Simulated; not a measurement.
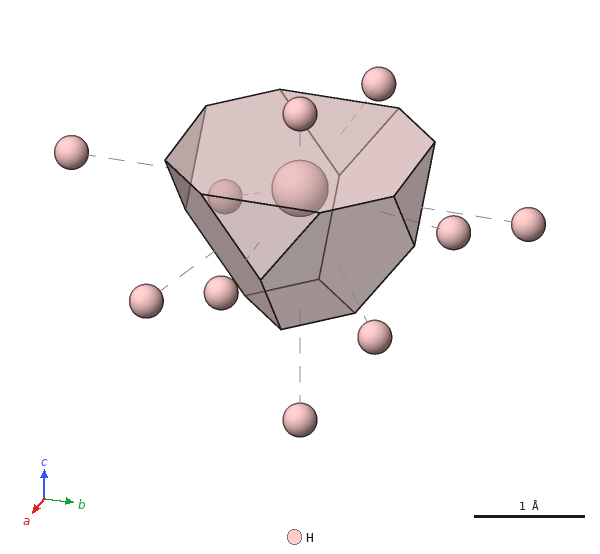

Voronoi cell (the region closer to this atom than to any other), computed from the atomic positions without radii. Central atom: H (4e) in H; faces take the colour of the neighbour behind them. Source: the geometry relaxed (final pressure about 20 GPa) with DFT LDA, scalar-relativistic, plane waves, PAW.

H, space group I4/mmm (No. 139), a = 2.204 Å, b = 2.204 Å, c = 3.138 Å, α = 90.00°, β = 90.00°, γ = 90.00°

| site | Wyckoff | x | y | z |
| --- | --- | --- | --- | --- |
| H | 4e | 0.5000 | 0.5000 | 0.3783 |

> Give the Voronoi index ⟨n3,n4,n5,n6,…⟩ (numbers of faces with 3, 4, 5, 6 … edges).

10 faces, index ⟨4,1,0,4,0,1⟩.

> What is the volume of this Voronoi cell?

3.8 Å³, equal to the mean volume per atom.

> Tabulate the neighbours by distance and solid angle.

| neighbour | faces | distance (Å) | solid angle (% of sphere) |
| --- | --- | --- | --- |
| H | 1 | 0.76 | 34.5 |
| H | 4 | 1.75 | 52.2 |
| H | 4 | 2.20 | 10.5 |
| H | 1 | 2.37 | 2.9 |

The LDA cell relaxation behind this (2 atoms in its input) took 6 s (wall time) on one thread (processor not recorded). The program was a development build.
